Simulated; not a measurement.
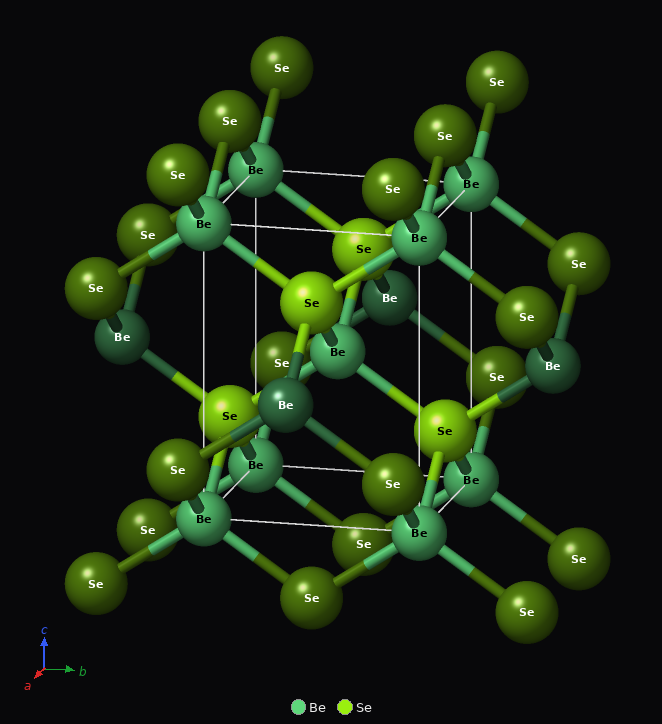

View slightly off an axis, drawn as a ball-and-stick model. One conventional unit cell is framed, with atoms on its boundary repeated. Outside the box, the atoms bonded to those within are drawn, in fainter colours.

BeSe, space group Imm2 (No. 44), a = 3.549 Å, b = 3.751 Å, c = 5.162 Å, α = 90.00°, β = 90.00°, γ = 90.00°. It goes back to a structure based on an entry of the Crystallography Open Database. The cell was then strained or its atoms displaced on purpose. It was the input of a calculation with the program.

This one geometry was computed with an electronic-structure code (DFT, plane waves, PAW) at three levels of theory: HSE06, PBE and r2SCAN. It was relaxed with r2SCAN and then strained.

> How does the band gap change with the level of theory?

PBE: a gap of 2.34 eV, indirect; r2SCAN: a gap of 2.79 eV, indirect; HSE06: a gap of 3.17 eV, indirect.

> Collect the results in a table.

| level | cutoff (eV) | k-mesh of the run's cell | gap (eV) | pressure (GPa) |
| --- | --- | --- | --- | --- |
| HSE06 | 420 | 6×6×6 | 3.17 | -0.5 |
| PBE | 420 | 8×8×8 | 2.34 | 0.9 |
| r2SCAN | 500 | 8×8×8 | 2.79 | 0.2 |

Gaps are taken on the k-mesh, the band path or extra points of each run.

Wall time of the runs with 2 atoms in the input: PBE single point, 0.82 s; r2SCAN single point, 1.7 s; HSE06 single point, 15 s. They ran on 4 threads of Intel Xeon 6975P-C (Granite Rapids). Each time covers all that its run computed. The hosts were shared, so the times are rough. The program was a development build.
